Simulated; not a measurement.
PbO. A set of calculations on one system.

Space group Pca2_1. The cell comes from a database of computed structures, not from a measurement.

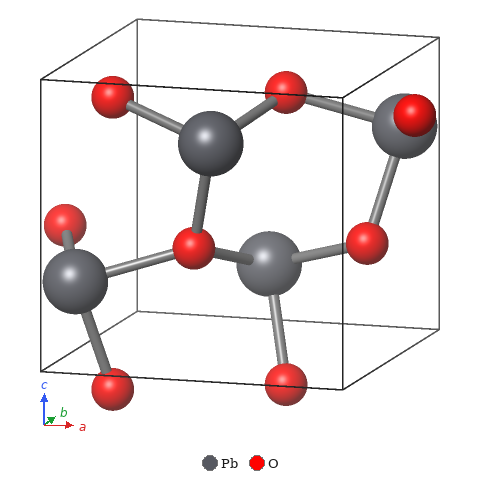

The conventional cell.

Input

```
crystal:
  lattice:
    - [5.79079, 0.0, 0.0]
    - [0.0, 5.95512, 0.0]
    - [0.0, 0.0, 5.4517]
  atoms:
    - { symbol: Pb, position: [0.474081, 0.278627, 0.752484] }
    - { symbol: Pb, position: [0.974081, 0.721373, 0.752484] }
    - { symbol: Pb, position: [0.525919, 0.721373, 0.252484] }
    - { symbol: Pb, position: [0.025919, 0.278627, 0.252484] }
    - { symbol: O, position: [0.115667, 0.384477, 0.86705] }
    - { symbol: O, position: [0.615667, 0.615523, 0.86705] }
    - { symbol: O, position: [0.384333, 0.384477, 0.36705] }
    - { symbol: O, position: [0.884333, 0.615523, 0.36705] }
basis:
  ecutwfc: 420
  fft_grid_basis: typed
kpoints:
  mp_grid: { grid: [6, 4, 6] }
hamiltonian:
  xc: pbe
  pseudopotentials: { kind: paw }
scf:
  occupations: { method: gaussian, width: 0.05 }
output:
  forces: true
  stress: true
  eigenvalues: true
  bader: true
  write_density: true
  volumetric_format: npy
  elf: true
```

Run with:

```sh
dft run input.yaml --threads 2 --pin off --max-ram 4096MiB --backend cpu --events-out ev --progress --plain --runs-dir out
```

The picture shows the conventional cell (a = 5.79 Å, b = 5.96 Å, c = 5.45 Å, α = 90.00°, β = 90.00°, γ = 90.00°).

Method: DFT PBE, scalar-relativistic, plane waves, PAW.

Core electrons are frozen (PAW), so the maps are meaningful between the atoms, not at the nuclei.

## 1. Bonding charge

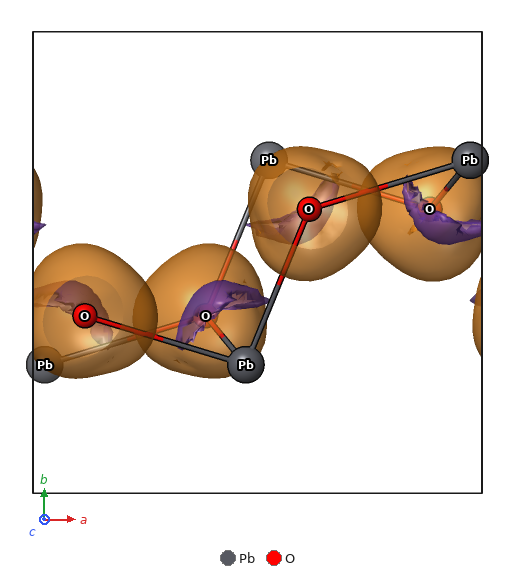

*Deformation density (self-consistent density less superposed neutral spherical atoms): orange surfaces at +0.08 and purple ones at −0.08 e/Å³, in the conventional cell seen along the c axis (the regions close to the nuclei are left out). Cores are masked to 0.9 Å (Pb) and 0.6 Å (O).*

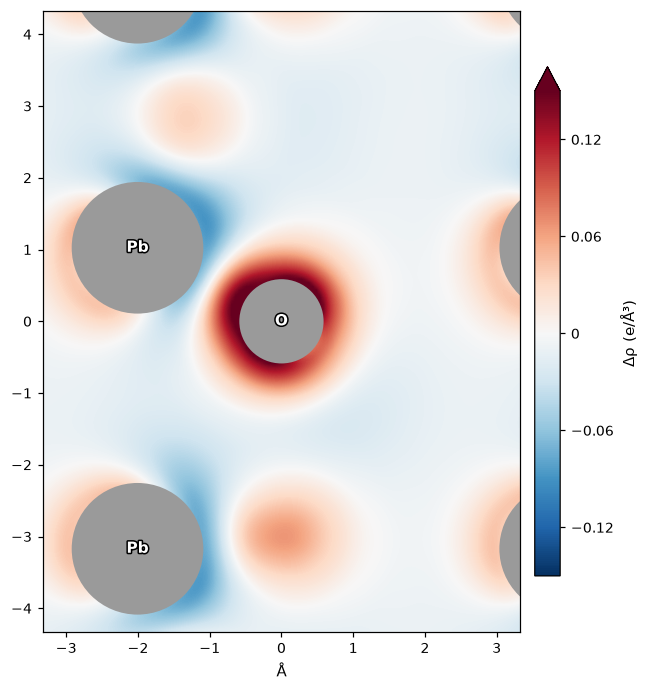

Also shown: a map on the (101) plane of the conventional cell, with grey discs over the atomic cores.

**Where does charge go when the atoms form this crystal?**

O–Pb (2.25 Å): Δρ is about zero at the midpoint (close to a masked core, so read it with care). Over the whole cell, outside the masked cores, the largest gain lies at the edge of the masked core of O, and the largest loss, 0.09 e/Å³, lies 1.0 Å from a lead nucleus. In all about 0.30 e an atom is rearranged against the free atoms. Bader charges: Pb +1.17 and O −1.17 e.

## 2. States by energy

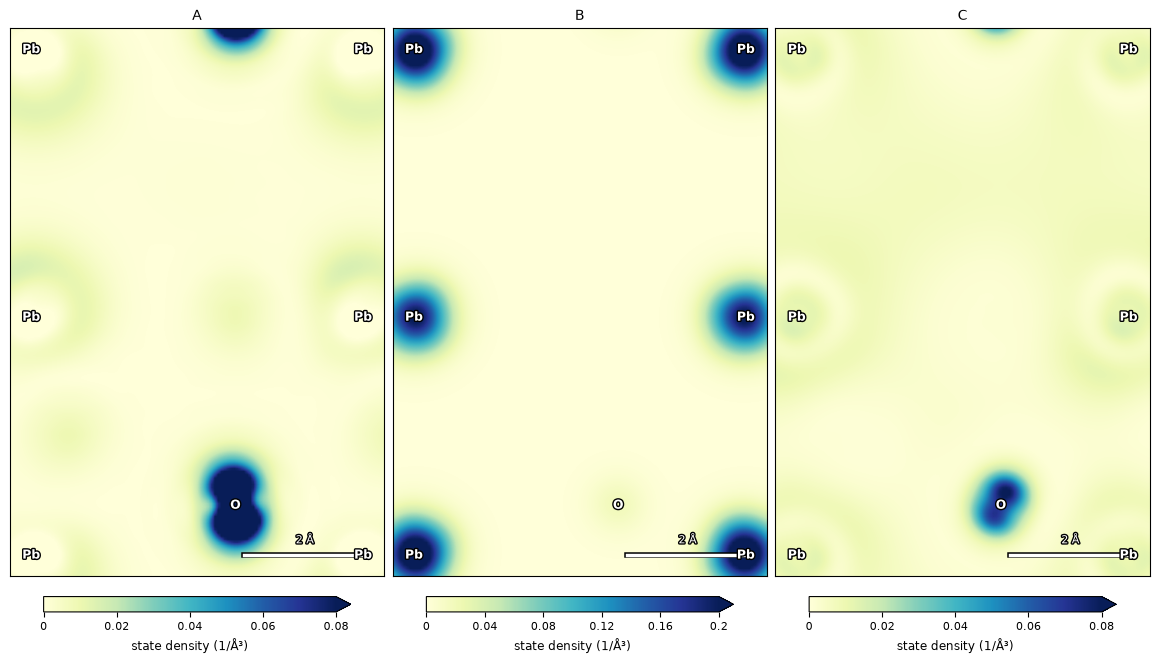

PbO: densities of the states in three energy windows, on the (110) plane of the conventional cell.

**The windows, about the valence-band maximum, are −15.7 to −14.2 eV, −0.6 to 0.0 eV and +2.2 to +2.9 eV. Which panel shows which?**

Panel A: −0.6 to 0.0 eV, the top of the valence band, mainly O 2p (70 %), Pb 6s (15 %) and Pb 6p (15 %).
Panel B: −15.7 to −14.2 eV, a separate group of bands (semicore or deep states), mainly Pb 5d (95 %).
Panel C: +2.2 to +2.9 eV, the bottom of the conduction band, mainly Pb 6p (75 %), O 2p (15 %) and O 2s (10 %).
The characters are Löwdin shares on a minimal set of atomic orbitals.

## 3. Doping

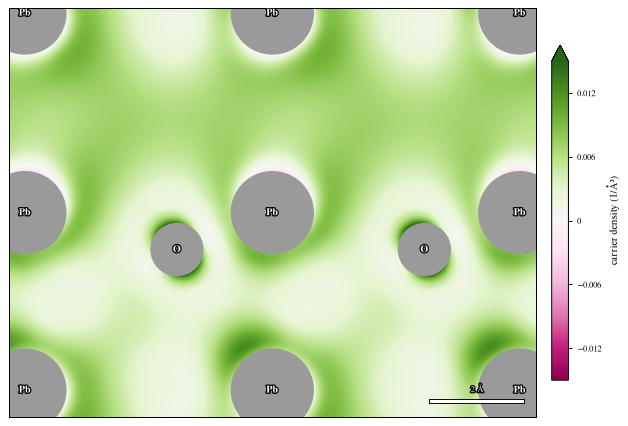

Where the extra electron sits when 0.5 electron is added to the 8-atom cell of the calculation (uniform compensating background, atoms fixed); the change of density for each carrier, counted positive where the carrier is: a map on the (110) plane of the conventional cell, with grey discs over the atomic cores. Cores are masked to 0.9 Å (Pb) and 0.6 Å (O).

**Describe the change of density.**

Summed over atomic cells sized by the Bader volumes, the added electron divides as Pb about 80 % and O about 20 %; the most favoured element is Pb, which fills 65 % of the volume.
- Over the whole cell, outside the cores, it is densest 1.1 Å from a lead nucleus.
- The counter-flow of charge adds up to under 0.1 e for each carrier.
- These are shares of the net change, screening included; the states that take the carrier can be more concentrated.
- This is very heavy doping, far beyond the dilute limit.

## 4. Taking out a sublattice

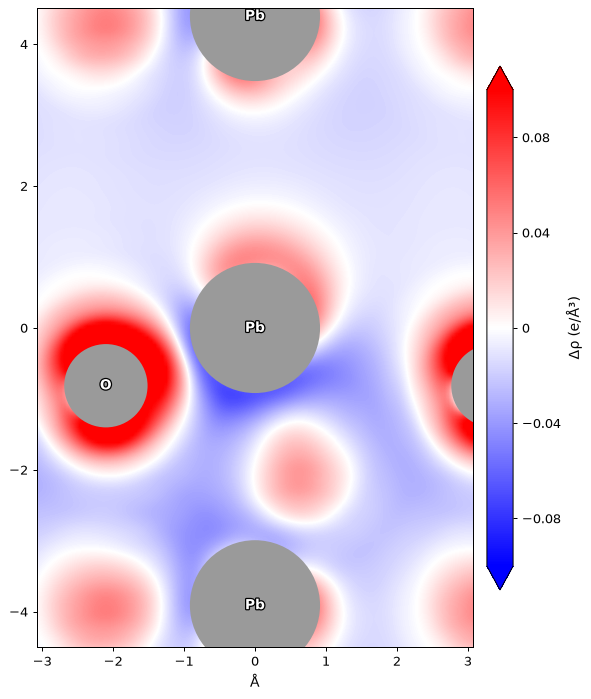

Density of the crystal less the densities of its Pb sublattice and of the rest (O), each computed alone with the atoms in place (the rest with spin, the Pb sublattice without): a map on the (110) plane of the conventional cell, with grey discs over the atomic cores. Cores are masked to 0.9 Å (Pb) and 0.6 Å (O).

**What does the difference density show?**

Over the whole cell, outside the masked cores, the largest gain lies at the edge of the masked core of O, and the largest loss lies at the edge of the masked core of Pb.
- About 0.6 e is rearranged for each Pb atom.
- By Bader's partition Pb carries +1.17 e, so it gives electrons to the rest.

**How much energy binds the Pb sublattice to the rest, with both frozen?**

E(crystal) − E(Pb sublattice) − E(rest) is −5.5 eV for each Pb atom (negative: bound). The references are the frozen sublattices, not the elements, so this isn't a formation energy. A moment in a sublattice run without spin would make it less negative.

## 5. Putting it together

Charge passes from Pb (Pauling electronegativity 2.33) to O (3.44), the direction that the scale predicts; the Bader charges fall short of whole formal charges, as they usually do. The electron favours Pb (80 % of it on 65 % of the volume), in line with the bottom of the conduction band, which is mainly Pb 6p. A carrier enters the states at the band edge, and screening then spreads part of it over the cell.

Run times: 5 timed runs behind this (inputs of 4 to 8 atoms) took 33 to 87 s of wall time each (median 75 s), on 2 threads of Arm Neoverse N1. The hosts were shared, so the times are rough. The program was a development build.
